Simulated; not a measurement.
Al$_{8}$HO: geometry relaxation (part 2 of 2)

The same run, continued: Al$_{8}$HO (slab, 10 atoms in the cell); DFT PBEsol, scalar-relativistic, plane waves, PAW, no spin polarisation; cutoff 420 eV, 12×12×1 k-mesh, Gaussian smearing of 0.1 eV. The structure derives from a Materials Project entry. The input holds or restrains some coordinates. It belongs to a series of runs on one base structure; here: OH put at a top Al site.

Geometry of the input (Å; fractional positions):
```
2.8363  0.0000  0.0000
-1.4181  2.4563  0.0000
0.0000  0.0000  36.1938
Al 0.3333  0.6667  0.2348
Al 0.0000  0.0000  0.2992
Al 0.6667  0.3333  0.3636
Al 0.0000  0.0000  0.4280
Al 0.3333  0.6667  0.4919
Al 0.0000  0.0000  0.5566
Al 0.6667  0.3333  0.6213
Al 0.0000  0.0000  0.6870
O  0.0000  0.0000  0.7390
H  -0.0787  0.0841  0.7633
```

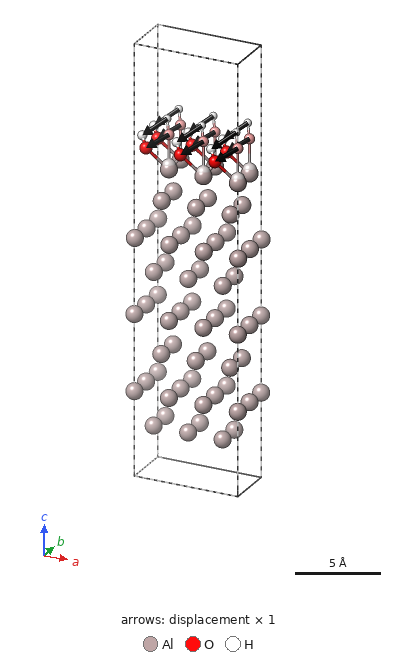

Start (faint) and end (solid) with the displacements as black arrows, at true length (ball-and-stick view of the 3 × 2 repeat of the cell, with the vacuum cut short, seen slightly off an axis). Over 21 geometry steps the energy falls by 122 meV per atom. Largest force component left free by the constraints: 3.1 eV/Å at the start, 0.017 eV/Å at the end. The line search rejected the trial step at point 20 (counted from 0) and went back. The largest move is that of H10, 1.77 Å. By element the largest moves are H 1.77 Å, O 1.58 Å, Al 0.21 Å. The cell doesn't change. Among the contacts that change: Al8–O9 3.403 → 1.978 Å, O9–H10 0.967 → 0.983 Å. New near contacts form: Al8–O9 (3.40 → 1.98 Å). Among the angles that change: Al8–O9–H10 155.6° → 115.6°. (Atoms are counted from 1 in the order of the input.)

```
WARN: The output density's exchange-correlation potential varies sharply where the density is thin. Do not read a vacuum level from v_tot or v_xc, or from such a field of the output density. On a cell that repeats whose density bears no net charge and no dipole along the vacuum's axis use v_es (v_loc + v_h of the components); under efield.dipole_correction with no amplitude use v_es + v_field, which holds any external_charges[].barrier, or the levels of the report's work_function block, which leave it out; under a non-zero efield.amplitude the vacuum is tilted and has no level; on a cell that repeats and bears such a dipole with no correction it is tilted too, and efield.dipole_correction with no amplitude gives each side of its ramp a level where efield: is served; in a cell that repeats whose density bears a net charge (total_charge, or a fill off its count) it is curved and has none; of a slab under crystal.periodic whose density bears no net charge use v_es, which has a level on each side, short of where the two are joined; of another it falls or rises all the way out and has none; of a slab beside external_charges read slab_vacuum_level instead, which it has where they leave it neutral. The grid or the basis barely resolves most such structure, and the values can differ between equally converged runs; as a rule a tighter scf.convergence.dr2_threshold does not remove it. Where the density itself ripples (under the LDA too) a higher basis.ecutwfc lessens it. The files hold the spikes' plane waves up to the density's cutoff. Files: v_tot_of_output_density and the like, and their columns of v_z.tsv (output.write_potential); v_xc_of_output_density and the like, and their columns of v_comp_z.tsv (output.write_potential_components). Measured: with its Gaussian average of σ = 0.25 Å subtracted twice, the exchange-correlation potential is over 0.1 eV at 11 of the grid points where the equally averaged density (valence and model cores) is under 1e-3 e/Å³, and 0.190 eV at the most among them, at an averaged density of 3.3e-8 e/Å³. The input density's (outcome.potential() and, of a run that writes arrays, v_tot and v_xc) is over 0.1 eV, so measured, at 9 points of its own thin density, 0.114 eV at the most. See output.write_potential in the manual, Limitations
SCF converged after 9 iterations
Free energy (F): -4772.858684 eV
Harris-Foulkes:  -4772.858684 eV  (|F-HF|=2.55e-11)
Internal energy: -4772.842529 eV  (E = F + TS)
E sigma→0 (E₀):  -4772.850607 eV
Entropy (-TS):   -0.016155 eV (-1.615 meV/atom)
Fermi energy:    3.205407 eV
Dipole field:    D = 0.059924 V/Å  (p = 0.083503 e·Å, saw-weighted, corrected)
Work function:   Φ+ = 1.9413 eV   Φ− = 4.1101 eV
Levels:          The Fermi level and band energies are counted from a zero that moves with the ramp; work functions are not
--- Per-component energies (eV) ---
  E_band       = -89.987071
  E_kinetic    = 374.620574
  E_local      = -13871.305385  (includes V_loc(G=0)·N_el)
  E_nonlocal   = 133.341885
  E_hartree    = 6839.541009
  E_xc         = -397.212015
  E_vxc        = -338.598175  (∫ρ·V_xc dr)
  E_paw        = -3791.044226  (= ΣΔE_a)
  E_vpaw       = -65.831799  (= ΣTr[D̂ρ^β])
  E_aug_tail   = 0.001279  (compensation charges beyond the density's cutoff)
  E_efield     = 0.002502  (sawtooth field / dipole correction)
  E_vefield    = -1.297395  (∫n·V_field dr)
  E_ewald      = 5939.023447
  E_core_change = 0.188400  (= ΣΔE_core)
  E_smearing   = -0.016155  (= −TS)
  E_closure    = -0.000000  (closes the sum)
  Σ components = -4772.858684   (vs F -4772.858684, Δ=0.00e0)
--- Forces (eV/Å), atoms counted from 1 ---
  atom   1  Al     0.00094320    -0.00056957     0.00477226
  atom   2  Al    -0.00207691     0.00120249     0.03626665
  atom   3  Al    -0.00340178     0.00209445    -0.04765474
  atom   4  Al     0.00665725    -0.00224243     0.00935476
  atom   5  Al     0.00057654    -0.00242150     0.00780971
  atom   6  Al    -0.00494843     0.00159473    -0.00913718
  atom   7  Al     0.01007162    -0.00200775    -0.01687088
  atom   8  Al    -0.00372462     0.00886601     0.00879987
  atom   9  O     -0.01300740    -0.01237981     0.00687582
  atom  10  H      0.00891046     0.00586595    -0.00021699
  max |Σ_I F_I| component: 2.58e-6 eV/Å
--- Band table (eV; the first three rows and the last of 74) ---
  k-point 0: bands = ["-19.5883", "-8.1913", "-7.8483", "-7.4513", "-6.8907", "-6.1637", "-5.2772", "-4.1958", "-2.9944", "-1.9801", "-1.5778", "-1.2667", "0.1985", "1.7705", "3.2960", "4.3499", "5.1630", "5.7131", "6.3754", "7.1209", "7.3912", "8.5810", "8.6732", "10.0754", "10.4357", "11.8837"]
  k-point 1: bands = ["-19.5301", "-8.0618", "-7.6860", "-7.2929", "-6.7385", "-6.0136", "-5.1295", "-4.0531", "-2.8865", "-2.0421", "-1.8205", "-1.1271", "0.3696", "1.9526", "3.4979", "4.5037", "5.3439", "5.8628", "6.5601", "7.2621", "7.5720", "8.7534", "8.8004", "10.2039", "10.5329", "11.4314"]
  k-point 2: bands = ["-19.3665", "-7.7136", "-7.1970", "-6.8175", "-6.2828", "-5.5650", "-4.6928", "-3.6642", "-2.8935", "-2.3217", "-1.8077", "-0.6999", "0.8404", "2.4436", "4.0323", "4.9470", "5.8424", "6.3050", "7.0595", "7.6297", "7.9969", "8.4441", "8.5225", "8.9377", "9.1634", "9.2933"]
  k-point 73: bands = ["-18.5504", "-7.7222", "-4.0338", "-2.3358", "-1.9828", "-1.9045", "-1.6699", "-1.6135", "-1.2467", "-1.1643", "-0.6005", "-0.5368", "0.4149", "0.5152", "1.2199", "1.8889", "2.6653", "2.9452", "3.9932", "4.4262", "5.3657", "5.9998", "6.8542", "7.5231", "8.1750", "8.6458"]
--- Relaxed structure (22 steps of the walk, 21 accepted, 0 SCFs on fresh bases) ---
  F+E_penalty+E_count = -4772.85868393 eV   max|allowed force component| = 1.687e-2 eV/Å
  atoms:
    - { symbol: Al, position: [0.3333333333, 0.6666666667000001, 0.23484710179999999] }
    - { symbol: Al, position: [0.0, 0.0, 0.29923768359999997] }
    - { symbol: Al, position: [0.6666666667000001, 0.33333333330000003, 0.3636282653] }
    - { symbol: Al, position: [0.0, 0.0, 0.4280188471] }
    - { symbol: Al, position: [0.33912710263834794, 0.6626593139144332, 0.4913574446625004] }
    - { symbol: Al, position: [0.018116257028395213, -0.016126699456488727, 0.5554347054269017] }
    - { symbol: Al, position: [0.6860343426536607, 0.3143409092294161, 0.6197361655286306] }
    - { symbol: Al, position: [0.002336826313330555, -0.0001551292166911352, 0.6811546749687868] }
    - { symbol: O, position: [-0.4955795718998951, -0.50030867787147, 0.7191882894524776] }
    - { symbol: H, position: [-0.6555883252837478, -0.34490042698715206, 0.7358892240429368] }
```

## Trajectory as extended XYZ (Å, eV, eV/Å), 10 of the 22 frames kept, from step=1 to step=22
```
10
Lattice="2.8363 0.0000 0.0000 -1.4181 2.4563 0.0000 0.0000 0.0000 36.1938" Properties=species:S:1:pos:R:3:forces:R:3 step=1 energy=-4771.63549
Al    0.0000    1.6375    8.5000   -0.0003   0.0002   0.0279
Al    0.0000    0.0000   10.8305   -0.0020   0.0012   0.0481
Al    1.4181    0.8188   13.1611    0.0010  -0.0006  -0.0279
Al    0.0000    0.0000   15.4916    0.0002  -0.0001   0.0256
Al    0.0000    1.6375   17.8037   -0.0022   0.0013   0.0392
Al    0.0000    0.0000   20.1443    0.0099  -0.0060  -0.0493
Al    1.4181    0.8188   22.4875   -0.0073   0.0045   0.1359
Al    0.0000    0.0000   24.8655   -0.1185   0.0715   3.1229
O     0.0000    0.0000   26.7455    0.7267  -0.4381  -2.5996
H    -0.3425    0.2066   27.6255   -0.6076   0.3663  -0.7213
10
Lattice="2.8363 0.0000 0.0000 -1.4181 2.4563 0.0000 0.0000 0.0000 36.1938" Properties=species:S:1:pos:R:3:forces:R:3 step=3 energy=-4772.30412
Al    0.0000    1.6375    8.5000    0.0001  -0.0001   0.0474
Al    0.0000    0.0000   10.8305   -0.0009   0.0005   0.0590
Al    1.4181    0.8188   13.1611   -0.0001   0.0001  -0.0440
Al    0.0000    0.0000   15.4916    0.0008  -0.0004   0.0658
Al    0.0016    1.6365   17.8235    0.0001  -0.0002   0.0357
Al    0.0099   -0.0060   20.1736   -0.0001   0.0000   0.0313
Al    1.4423    0.8042   22.5756    0.0226  -0.0134   0.1346
Al    0.1070   -0.0643   25.0025   -0.0289   0.0184  -1.7405
O     0.0661   -0.0399   26.6505   -0.1993   0.1184   2.5401
H    -0.5501    0.3316   27.3261    0.2070  -0.1239  -1.1265
10
Lattice="2.8363 0.0000 0.0000 -1.4181 2.4563 0.0000 0.0000 0.0000 36.1938" Properties=species:S:1:pos:R:3:forces:R:3 step=6 energy=-4772.53405
Al    0.0000    1.6375    8.5000   -0.0001   0.0000   0.0148
Al    0.0000    0.0000   10.8305   -0.0006   0.0003   0.0356
Al    1.4181    0.8188   13.1611    0.0017  -0.0010  -0.0393
Al    0.0000    0.0000   15.4916    0.0132  -0.0074   0.0355
Al    0.0377    1.6163   17.7983    0.0017  -0.0010   0.0452
Al    0.0857   -0.0480   20.1383    0.0037  -0.0015  -0.0138
Al    1.5330    0.7560   22.4914   -0.0018   0.0018  -0.0214
Al    0.1582   -0.0865   24.7714   -0.0156   0.0137  -0.1124
O    -0.0402    0.0153   26.4765   -0.1854   0.1040   0.1357
H    -0.8298    0.4849   26.8449    0.1827  -0.1085  -0.0777
10
Lattice="2.8363 0.0000 0.0000 -1.4181 2.4563 0.0000 0.0000 0.0000 36.1938" Properties=species:S:1:pos:R:3:forces:R:3 step=8 energy=-4772.53973
Al    0.0000    1.6375    8.5000    0.0000  -0.0001   0.0016
Al    0.0000    0.0000   10.8305   -0.0023   0.0010   0.0323
Al    1.4181    0.8188   13.1611    0.0021  -0.0010  -0.0386
Al    0.0000    0.0000   15.4916    0.0137  -0.0058   0.0096
Al    0.0345    1.6223   17.7857   -0.0016   0.0004  -0.0177
Al    0.0743   -0.0312   20.0932    0.0014   0.0022   0.0072
Al    1.4982    0.7911   22.4173   -0.0044   0.0037   0.0051
Al    0.0982   -0.0334   24.6791    0.0026   0.0152   0.0507
O    -0.1040    0.0079   26.3903   -0.0732   0.0128  -0.0288
H    -0.8866    0.4804   26.7604    0.0621  -0.0285  -0.0218
10
Lattice="2.8363 0.0000 0.0000 -1.4181 2.4563 0.0000 0.0000 0.0000 36.1938" Properties=species:S:1:pos:R:3:forces:R:3 step=10 energy=-4772.56075
Al    0.0000    1.6375    8.5000    0.0000  -0.0003   0.0050
Al    0.0000    0.0000   10.8305   -0.0051   0.0007   0.0333
Al    1.4181    0.8188   13.1611    0.0019  -0.0003  -0.0386
Al    0.0000    0.0000   15.4916    0.0103   0.0057  -0.0202
Al    0.0221    1.6515   17.7767   -0.0030  -0.0020   0.0400
Al    0.0598    0.0325   20.0942    0.0081   0.0093   0.0057
Al    1.4805    0.8822   22.4302    0.0247  -0.0035   0.0234
Al    0.1137    0.0562   24.7053   -0.0624   0.0834   0.2070
O    -0.3399   -0.1320   26.3803    0.1812  -0.2987  -0.3947
H    -1.0595    0.4124   26.7566   -0.1556   0.2058   0.1391
10
Lattice="2.8363 0.0000 0.0000 -1.4181 2.4563 0.0000 0.0000 0.0000 36.1938" Properties=species:S:1:pos:R:3:forces:R:3 step=13 energy=-4772.70889
Al    0.0000    1.6375    8.5000    0.0002   0.0001   0.0070
Al    0.0000    0.0000   10.8305   -0.0069   0.0017   0.0374
Al    1.4181    0.8188   13.1611    0.0011  -0.0001  -0.0492
Al    0.0000    0.0000   15.4916    0.0099   0.0207   0.0289
Al    0.0240    1.6982   17.7920   -0.0004   0.0078   0.0033
Al    0.0945    0.1433   20.1162    0.0078   0.0088   0.0027
Al    1.5281    1.0462   22.4602    0.0167  -0.0028   0.0370
Al    0.1121    0.2941   24.7028   -0.0573   0.1316   0.0045
O    -0.7207   -0.5016   26.1511   -0.0050   0.1458   0.0298
H    -1.1796    0.1795   26.7060    0.0340  -0.3118  -0.0992
10
Lattice="2.8363 0.0000 0.0000 -1.4181 2.4563 0.0000 0.0000 0.0000 36.1938" Properties=species:S:1:pos:R:3:forces:R:3 step=15 energy=-4772.82340
Al    0.0000    1.6375    8.5000   -0.0003   0.0001   0.0039
Al    0.0000    0.0000   10.8305   -0.0075   0.0043   0.0379
Al    1.4181    0.8188   13.1611    0.0016   0.0017  -0.0491
Al    0.0000    0.0000   15.4916    0.0124   0.0318   0.0147
Al    0.0306    1.7287   17.7872   -0.0013   0.0162   0.0027
Al    0.1236    0.1992   20.1084    0.0043   0.0070  -0.0093
Al    1.5433    1.1483   22.4415   -0.0413   0.0176  -0.1069
Al    0.0522    0.5240   24.6420   -0.0515  -0.0353   0.2957
O    -0.6996   -0.6644   26.0309   -0.2119   0.3816   0.2400
H    -1.3128   -0.1692   26.6433    0.2958  -0.4243  -0.4290
10
Lattice="2.8363 0.0000 0.0000 -1.4181 2.4563 0.0000 0.0000 0.0000 36.1938" Properties=species:S:1:pos:R:3:forces:R:3 step=17 energy=-4772.85191
Al    0.0000    1.6375    8.5000    0.0003  -0.0003   0.0055
Al    0.0000    0.0000   10.8305   -0.0058   0.0031   0.0359
Al    1.4181    0.8188   13.1611   -0.0008   0.0042  -0.0476
Al    0.0000    0.0000   15.4916    0.0098   0.0339   0.0020
Al    0.0232    1.7298   17.7845   -0.0036   0.0010   0.0063
Al    0.0951    0.1719   20.1013    0.0030  -0.0102  -0.0081
Al    1.5245    1.0559   22.4268   -0.0069   0.0031   0.0158
Al    0.0348    0.3577   24.6596   -0.0002  -0.0096   0.0112
O    -0.6716   -0.8615   26.0363   -0.0005  -0.0063   0.0125
H    -1.3334   -0.4690   26.6479    0.0062  -0.0149  -0.0347
10
Lattice="2.8363 0.0000 0.0000 -1.4181 2.4563 0.0000 0.0000 0.0000 36.1938" Properties=species:S:1:pos:R:3:forces:R:3 step=20 energy=-4772.85768
Al    0.0000    1.6375    8.5000    0.0007  -0.0005   0.0053
Al    0.0000    0.0000   10.8305   -0.0025   0.0014   0.0347
Al    1.4181    0.8188   13.1611   -0.0032   0.0024  -0.0452
Al    0.0000    0.0000   15.4916    0.0083   0.0026  -0.0116
Al    0.0244    1.6432   17.7775   -0.0023   0.0049   0.0334
Al    0.0801    0.0090   20.0985    0.0068  -0.0066  -0.0419
Al    1.5258    0.8321   22.4158   -0.0153  -0.0033   0.0480
Al    0.0190    0.0600   24.6514    0.0006   0.0103  -0.0116
O    -0.6889   -1.1680   26.0300   -0.0452  -0.0217   0.0137
H    -1.3756   -0.8014   26.6314    0.0521   0.0106  -0.0249
10
Lattice="2.8363 0.0000 0.0000 -1.4181 2.4563 0.0000 0.0000 0.0000 36.1938" Properties=species:S:1:pos:R:3:forces:R:3 step=22 energy=-4772.85868
Al    0.0000    1.6375    8.5000    0.0009  -0.0006   0.0048
Al    0.0000    0.0000   10.8305   -0.0021   0.0012   0.0363
Al    1.4181    0.8188   13.1611   -0.0034   0.0021  -0.0477
Al    0.0000    0.0000   15.4916    0.0067  -0.0022   0.0094
Al    0.0221    1.6277   17.7841    0.0006  -0.0024   0.0078
Al    0.0743   -0.0396   20.1033   -0.0049   0.0016  -0.0091
Al    1.5000    0.7721   22.4306    0.0101  -0.0020  -0.0169
Al    0.0068   -0.0004   24.6535   -0.0037   0.0089   0.0088
O    -0.6961   -1.2289   26.0301   -0.0130  -0.0124   0.0069
H    -1.3703   -0.8472   26.6346    0.0089   0.0059  -0.0002
```

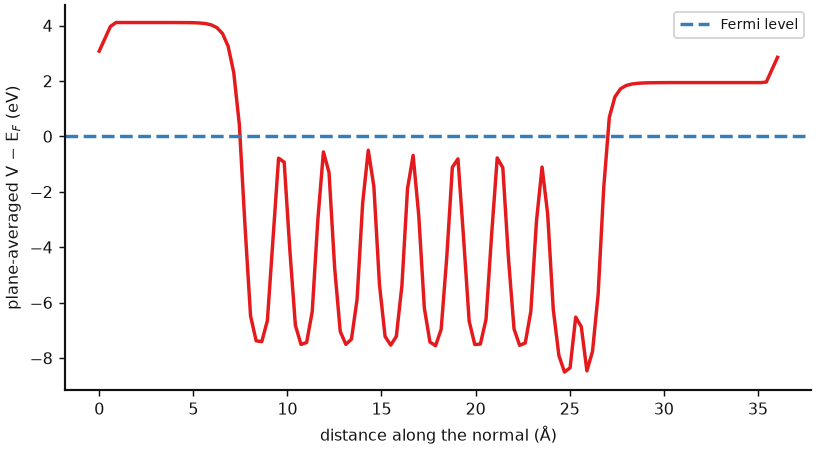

Plane average of the electrostatic potential energy of an electron across the cell, from the Fermi level. The vacuum level lies 1.94 eV above the Fermi level on the upper side and 4.11 eV on the lower.

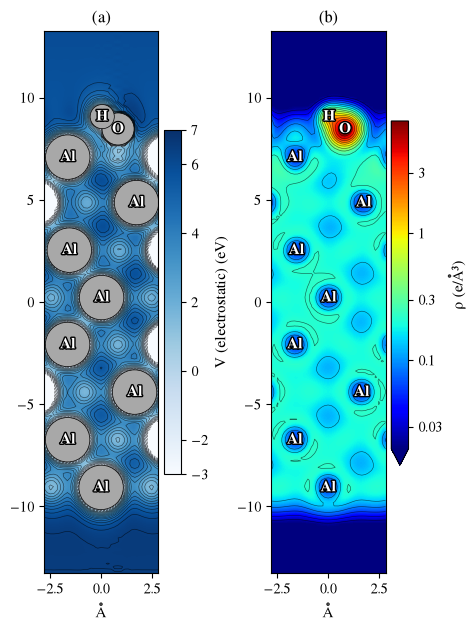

(a) electrostatic potential (local pseudopotential plus Hartree) felt by an electron; (b) valence electron density on the (110) plane of the calculation cell, a cut from vacuum to vacuum. Grey discs, where drawn, cover atomic cores. Atoms in the plane: Al, O and H. O–H (0.98 Å): ρ at the midpoint is about 3.6 e/Å³. The density dies away to nearly zero in the vacuum. The fields are those of the smooth PAW valence density.

## Summary

| quantity | value |
| --- | --- |
| outcome | converged under the restraints of the input |
| electrons treated | 31 |
| free energy | −4772.8587 eV |
| work function, top face | 1.94 eV |
| work function, bottom face | 4.11 eV |
| Fermi energy | 3.205 eV |
| gap on the k-point mesh | none (metallic) |
| final volume | 252.15 Å³ |
| work function (upper face) | 1.94 eV |
| largest force (length of the vector) at the end, held atoms and coordinates included | 0.048 eV/Å |
| wall time | 12 min (CPU time 24 min) |
| peak memory | 0.78 GiB |

## Remarks

Warnings of the run: the exchange-correlation potential is rough where the density is thin. The cell holds an odd number of electrons but the run has no spin polarisation.

Hardware: 2 threads of Intel Xeon at 2.7 GHz. The host was shared with other jobs. The program was a development build.
